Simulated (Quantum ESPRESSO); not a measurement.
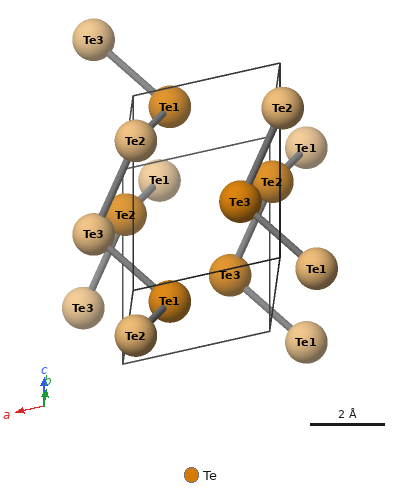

Figure 1. The input geometry (ball-and-stick view of the cell of the calculation, seen at an oblique angle; neighbours outside the cell are drawn fainter; atoms are numbered from 1 in the order of the input). An atom can appear more than once, as a periodic image.

**Run report: Te, band-structure run (part 1 of 2)**

Te (P3₁21, 3 atoms in the cell), computed with Kohn-Sham DFT of a periodic cell, PBEsol, GBRV 1.5 PBEsol, no spin polarisation (Quantum ESPRESSO 7.5).

The structure derives from an entry of the Crystallography Open Database.

Log:
```
This program is part of the open-source Quantum ESPRESSO suite
     for quantum simulation of materials; please cite
         "P. Giannozzi et al., J. Phys.:Condens. Matter 21 395502 (2009);
         "P. Giannozzi et al., J. Phys.:Condens. Matter 29 465901 (2017);
         "P. Giannozzi et al., J. Chem. Phys. 152 154105 (2020);
          URL
     in publications or presentations arising from this work. More details at

     Message from routine setup:
     using ibrav=0 with symmetry is DISCOURAGED, use correct ibrav instead

     K-points division:     npool     =       2
     Subspace diagonalization in iterative solution of the eigenvalue problem:
     a serial algorithm will be used

     G-vector sticks info
     --------------------
     sticks:   dense  smooth     PW     G-vecs:    dense   smooth      PW
     Sum        1765     871    253                79399    27857    4333

     Using Slab Decomposition

     bravais-lattice index     =            0
     lattice parameter (alat)  =       8.0000  a.u.
     unit-cell volume          =     686.8196 (a.u.)^3
     number of atoms/cell      =            3
     number of atomic types    =            1
     number of electrons       =        18.00
     number of Kohn-Sham states=           15
     kinetic-energy cutoff     =      45.0000  Ry
     charge density cutoff     =     360.0000  Ry
     scf convergence threshold =      6.0E-10
     mixing beta               =       0.5000
     number of iterations used =            8  plain     mixing
     Exchange-correlation= SLA  PW   PSX  PSC
                           (   1   4  10   8   0   0   0)

     celldm(1)=   8.000000  celldm(2)=   0.000000  celldm(3)=   0.000000
     celldm(4)=   0.000000  celldm(5)=   0.000000  celldm(6)=   0.000000

     crystal axes: (cart. coord. in units of alat)
               a(1) = (   1.052105   0.000000   0.000000 )
               a(2) = (  -0.526053   0.911150   0.000000 )
               a(3) = (   0.000000   0.000000   1.399342 )

     reciprocal axes: (cart. coord. in units 2 pi/alat)
               b(1) = (  0.950475  0.548757 -0.000000 )
               b(2) = (  0.000000  1.097515  0.000000 )
               b(3) = (  0.000000 -0.000000  0.714621 )

     PseudoPot. # 1 for Te read from file:
     te_pbesol_v1.uspp.F.UPF
     Pseudo is Ultrasoft + core correction, Zval =  6.0
     Generated by new atomic code, or converted to UPF format
     Using radial grid of  891 points,  5 beta functions with:
                l(1) =   0
                l(2) =   0
                l(3) =   1
                l(4) =   1
                l(5) =   2
     Q(r) pseudized with  6 coefficients,  rinner =    1.800   1.800   1.800
                                                       1.800   1.800

     atomic species   valence    mass     pseudopotential
     Te                6.00   127.60000     Te( 1.00)

      6 Sym. Ops. (no inversion) found ( 4 have fractional translation)

   Cartesian axes

     site n.     atom                  positions (alat units)
         1        Te     tau(   1) = (   0.3845444   0.6660504   0.0000000  )
         2        Te     tau(   2) = (  -0.1415081   0.2450993   0.9328948  )
         3        Te     tau(   3) = (   0.2830163   0.0000000   0.4664474  )

     number of k points=    32  Fermi-Dirac smearing, width (Ry)=  0.0037
                       cart. coord. in units 2pi/alat
        k(    1) = (   0.0000000   0.0000000   0.0000000), wk =   0.0081633
        k(    2) = (   0.0000000   0.0000000   0.1429243), wk =   0.0163265
        k(    3) = (   0.0000000   0.0000000   0.2858486), wk =   0.0163265
        k(    4) = (   0.0000000   0.1567878   0.0000000), wk =   0.0489796
        k(    5) = (   0.0000000   0.1567878   0.1429243), wk =   0.0489796
        k(    6) = (   0.0000000   0.1567878   0.2858486), wk =   0.0489796
        k(    7) = (   0.0000000   0.3135756   0.0000000), wk =   0.0489796
        k(    8) = (   0.0000000   0.3135756   0.1429243), wk =   0.0489796
        k(    9) = (   0.0000000   0.3135756   0.2858486), wk =   0.0489796
        k(   10) = (   0.0000000   0.4703634   0.0000000), wk =   0.0489796
        k(   11) = (   0.0000000   0.4703634   0.1429243), wk =   0.0489796
        k(   12) = (   0.0000000   0.4703634   0.2858486), wk =   0.0489796
        k(   13) = (   0.1357822   0.2351817   0.0000000), wk =   0.0489796
        k(   14) = (   0.1357822   0.2351817   0.1429243), wk =   0.0979592
        k(   15) = (   0.1357822   0.2351817   0.2858486), wk =   0.0979592
        k(   16) = (   0.1357822   0.3919695   0.0000000), wk =   0.0979592
        k(   17) = (   0.1357822   0.3919695   0.1429243), wk =   0.0979592
        k(   18) = (   0.1357822   0.3919695   0.2858486), wk =   0.0979592
        k(   19) = (   0.1357822   0.5487573   0.0000000), wk =   0.0489796
        k(   20) = (   0.1357822   0.5487573   0.1429243), wk =   0.0979592
        k(   21) = (   0.1357822   0.5487573   0.2858486), wk =   0.0979592
        k(   22) = (   0.2715644   0.4703634   0.0000000), wk =   0.0489796
        k(   23) = (   0.2715644   0.4703634   0.1429243), wk =   0.0979592
        k(   24) = (   0.2715644   0.4703634   0.2858486), wk =   0.0979592
        k(   25) = (   0.0000000   0.1567878  -0.1429243), wk =   0.0489796
        k(   26) = (   0.0000000   0.1567878  -0.2858486), wk =   0.0489796
        k(   27) = (   0.0000000   0.3135756  -0.1429243), wk =   0.0489796
        k(   28) = (   0.0000000   0.3135756  -0.2858486), wk =   0.0489796
        k(   29) = (   0.0000000   0.4703634  -0.1429243), wk =   0.0489796
        k(   30) = (   0.0000000   0.4703634  -0.2858486), wk =   0.0489796
        k(   31) = (  -0.1357822   0.3919695  -0.1429243), wk =   0.0979592
        k(   32) = (  -0.1357822   0.3919695  -0.2858486), wk =   0.0979592

     Dense  grid:    79399 G-vectors     FFT dimensions: (  54,  54,  72)

     Smooth grid:    27857 G-vectors     FFT dimensions: (  36,  36,  48)

     Initial potential from superposition of free atoms

     starting charge      17.9994, renormalised to      18.0000
     Starting wfcs are   12 randomized atomic wfcs +    3 random wfcs

     Self-consistent Calculation

     iteration #  1     ecut=    45.00 Ry     beta= 0.50
     Davidson diagonalization with overlap
     ethr =  1.00E-02,  avg # of iterations =  8.0

     Threshold (ethr) on eigenvalues was too large:
     Diagonalizing with lowered threshold

     Davidson diagonalization with overlap
     ethr =  7.90E-05,  avg # of iterations =  7.3

     total energy              =     -79.30169537 Ry
     estimated scf accuracy    <       0.01416926 Ry

     iteration #  2     ecut=    45.00 Ry     beta= 0.50
     Davidson diagonalization with overlap
     ethr =  7.87E-05,  avg # of iterations =  1.0

     total energy              =     -79.30175496 Ry
     estimated scf accuracy    <       0.00257442 Ry

     iteration #  3     ecut=    45.00 Ry     beta= 0.50
     Davidson diagonalization with overlap
     ethr =  1.43E-05,  avg # of iterations =  1.4

     total energy              =     -79.30188073 Ry
     estimated scf accuracy    <       0.00006996 Ry

     iteration #  4     ecut=    45.00 Ry     beta= 0.50
     Davidson diagonalization with overlap
     ethr =  3.89E-07,  avg # of iterations =  5.4

     total energy              =     -79.30190842 Ry
     estimated scf accuracy    <       0.00000476 Ry

     iteration #  5     ecut=    45.00 Ry     beta= 0.50
     Davidson diagonalization with overlap
     ethr =  2.65E-08,  avg # of iterations =  3.0

     total energy              =     -79.30190992 Ry
     estimated scf accuracy    <       0.00000149 Ry

     iteration #  6     ecut=    45.00 Ry     beta= 0.50
     Davidson diagonalization with overlap
     ethr =  8.26E-09,  avg # of iterations =  2.0

     total energy              =     -79.30191017 Ry
     estimated scf accuracy    <       0.00000002 Ry

     iteration #  7     ecut=    45.00 Ry     beta= 0.50
     Davidson diagonalization with overlap
     ethr =  1.19E-10,  avg # of iterations =  4.2

     total energy              =     -79.30191020 Ry
     estimated scf accuracy    <          4.2E-09 Ry

     iteration #  8     ecut=    45.00 Ry     beta= 0.50
     Davidson diagonalization with overlap
     ethr =  2.32E-11,  avg # of iterations =  2.0

     End of self-consistent calculation

          k = 0.0000 0.0000 0.0000 (  3473 PWs)   bands (ev):

    -7.7506  -4.4519  -4.4519   2.8392   3.1343   3.1343   4.2090   4.2090
     5.0675   6.9312   6.9312   7.5246  10.7984  10.7984  11.7785

          k = 0.0000 0.0000 0.1429 (  3486 PWs)   bands (ev):

    -7.6062  -5.5509  -3.3236   2.5790   2.9251   3.3948   4.3436   4.3583
     5.0567   6.6464   6.6988   7.1312  10.3376  11.4407  11.6232

          k = 0.0000 0.0000 0.2858 (  3480 PWs)   bands (ev):

    -7.1777  -6.4815  -2.4889   2.0352   3.1367   3.3436   4.5631   4.7179
     4.9847   6.3101   6.3788   6.4998   9.8395  11.0155  11.2068

          k = 0.0000 0.1568 0.0000 (  3471 PWs)   bands (ev):

    -7.6130  -4.4975  -4.4163   1.9464   2.5358   2.8637   4.5880   4.9187
     5.2374   6.6187   6.8170   7.3436  10.3489  10.8002  11.9601

          k = 0.0000 0.1568 0.1429 (  3481 PWs)   bands (ev):

    -7.4705  -5.4957  -3.4250   2.0939   2.1468   2.9868   4.7803   4.9458
     5.1045   6.5106   6.5506   7.2902   9.8271  11.6055  11.7478

          k = 0.0000 0.1568 0.2858 (  3503 PWs)   bands (ev):

    -7.0511  -6.3832  -2.7381   1.8455   2.5878   3.1238   4.2283   4.5403
     4.7501   6.5739   6.7717   7.5679   9.9278  10.9129  11.7325

          k = 0.0000 0.3136 0.0000 (  3482 PWs)   bands (ev):

    -7.2346  -4.7215  -4.3267   1.1415   1.8482   2.4091   3.9756   4.9299
     5.1019   6.7032   6.9140   8.1386   9.3417  11.4310  12.5961

          k = 0.0000 0.3136 0.1429 (  3495 PWs)   bands (ev):

    -7.0952  -5.4209  -3.6888   0.9879   1.5889   2.5242   4.6505   4.8089
     5.3775   6.5239   7.0369   7.2473   9.1762  12.1717  12.8808

          k = 0.0000 0.3136 0.2858 (  3508 PWs)   bands (ev):

    -6.7049  -6.1468  -3.3367   0.9819   1.9591   2.7115   3.9704   4.1654
     5.1870   6.9484   7.5039   7.7165   9.8008  11.7910  12.6105

          k = 0.0000 0.4704 0.0000 (  3480 PWs)   bands (ev):

    -6.7867  -5.1084  -4.2456   1.0169   1.4838   2.2027   2.7003   4.8714
     5.0943   6.6933   6.7740   8.7500   9.4203  12.8545  14.1265

          k = 0.0000 0.4704 0.1429 (  3499 PWs)   bands (ev):

    -6.6625  -5.4261  -4.0443   0.6401   1.3250   2.2704   3.9969   4.4919
     4.5906   6.8366   7.4257   8.3157   9.1049  12.9353  13.8733

          k = 0.0000 0.4704 0.2858 (  3499 PWs)   bands (ev):

    -6.3569  -5.8653  -3.9737   0.2897   1.8687   2.4344   3.6258   3.9245
     5.6087   6.6859   7.5300   8.3017  10.0473  11.5692  14.1633

          k = 0.1358 0.2352 0.0000 (  3473 PWs)   bands (ev):

    -7.3535  -4.5954  -4.3969   1.3983   1.6855   2.9456   4.1728   4.8087
     4.8329   7.0254   7.2265   7.5848  10.1167  10.3036  12.4390

          k = 0.1358 0.2352 0.1429 (  3486 PWs)   bands (ev):

    -7.2192  -5.3876  -3.6902   1.4537   1.8319   2.8436   3.7633   4.4827
     5.4098   6.7190   7.3364   7.8447   9.9702  10.9342  12.3664

          k = 0.1358 0.2352 0.2858 (  3521 PWs)   bands (ev):

    -6.8252  -6.1918  -3.1959   1.4979   2.1092   2.6622   3.5188   4.5009
     4.9743   6.6473   7.7581   8.1270  10.2705  11.0936  12.0984

          k = 0.1358 0.3920 0.0000 (  3508 PWs)   bands (ev):

    -6.9200  -4.8732  -4.3906   1.0928   1.3816   2.5211   3.3581   4.1262
     4.3938   7.4234   7.6863   8.6931   9.5485  11.0973  13.4324

          k = 0.1358 0.3920 0.1429 (  3504 PWs)   bands (ev):

    -6.7925  -5.3585  -4.0076   0.7440   1.4816   2.3986   3.3318   4.6243
     5.1079   6.8728   7.6064   8.1527   9.6860  11.5298  13.4165

          k = 0.1358 0.3920 0.2858 (  3507 PWs)   bands (ev):

    -6.4459  -5.9446  -3.7878   0.6333   1.5732   2.1121   3.5393   5.0198
     5.5937   6.5554   7.1710   8.3537  10.1655  12.0346  12.6691

          k = 0.1358 0.5488 0.0000 (  3525 PWs)   bands (ev):

    -6.6375  -5.1178  -4.3831   1.1390   1.4170   2.4086   2.4535   4.1298
     4.1934   7.4356   7.7541   9.3213   9.4758  12.4613  13.3977

          k = 0.1358 0.5488 0.1429 (  3513 PWs)   bands (ev):
```

The PBEsol band structure behind this (3 atoms in its input) needed 18 s of wall time on 2 MPI ranks of AMD EPYC 9R45 (Zen 5). The host was shared, so the time is rough.
